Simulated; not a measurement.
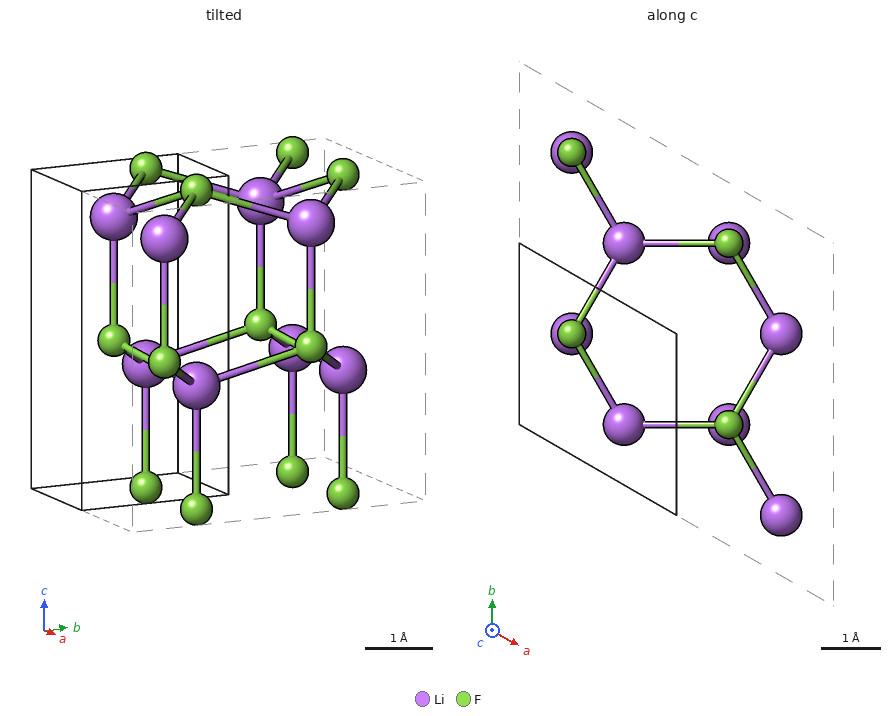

Shown here is a ball-and-stick view of the crystal, taken slightly off an axis and along the c axis. The conventional unit cell (solid box) is repeated to 2×2×1 cells.

LiF, space group P6_3mc (No. 186), a = 3.09 Å, b = 3.09 Å, c = 4.84 Å, α = 90.00°, β = 90.00°, γ = 120.00°.

Method: DFT, HSE06, plane waves, PAW; wavefunction cutoff 420 eV, the zone sampled with 6×6×4 points, Fermi-Dirac smearing of 0.02 eV, no spin polarisation.

### Predict the gap.

An insulator at this level, with a gap of 9.96 eV, direct.

Its origin is a structure listed in the Materials Project. Relaxation method: DFT, HSE06, plane waves, PAW.

The HSE06 relaxation behind this (4 atoms in its input) needed 68 s on 2 threads of Arm Neoverse V2, with a peak memory of 0.85 GiB. The host was shared with other jobs. The program was a development build.
